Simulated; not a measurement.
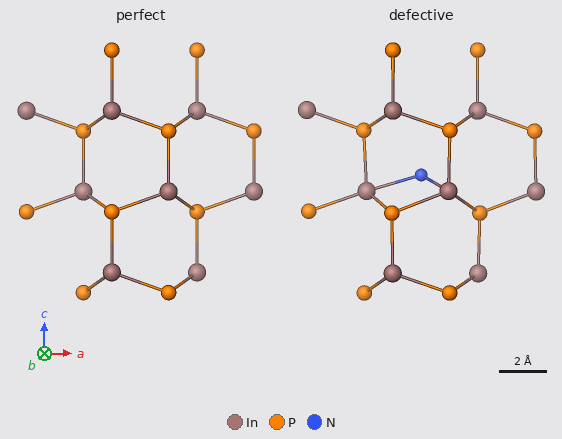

Left: perfect InP. Right: the same region with one point defect, after relaxing the atoms in a supercell of 48 sites. The picture is a ball-and-stick view of the atoms within 6.0 Å of one point, in a slice 5.0 Å thick across the line of sight, seen along the b axis.

Method: DFT PBE, scalar-relativistic, plane waves, PAW. Settings: plane-wave cutoff 420 eV; k-point mesh 2 × 2 × 2; occupations gaussian; smearing width 0.01 eV; collinear spin. The cell is small and the k-mesh coarse, so the numbers are rough. The axes drawn are those of the host's conventional cell.

### What kind of defect was made?

An extra nitrogen atom is put between the host's atoms (an interstitial).

The charge state of the cell is 0.

### How does the lattice respond?

The N atom starts with 3 In at 2.72 Å, 6 P at 2.78 to 3.21 Å around its place and ends with 3 In at 2.43 Å. Of the host's atoms, an indium atom moves furthest from its site, by 0.10 Å. The N atom itself moves 0.52 Å from where it was put. The cell's net moment is 3.00 μB. Relaxing the atoms from the host's sites lowers the energy by 0.07 eV. At a tolerance of 0.02 Å the relaxed supercell has space group R3.

Wall-clock times, where recorded: PBE single point (48 atoms), 45 s on 4 threads of Arm Neoverse V2; PBE relaxation (49 atoms), 21 min on 4 threads of Intel Xeon at 2.5 GHz (Skylake/Cascade Lake). Each time covers all that its run computed. The machines were shared, and the program was a development build.
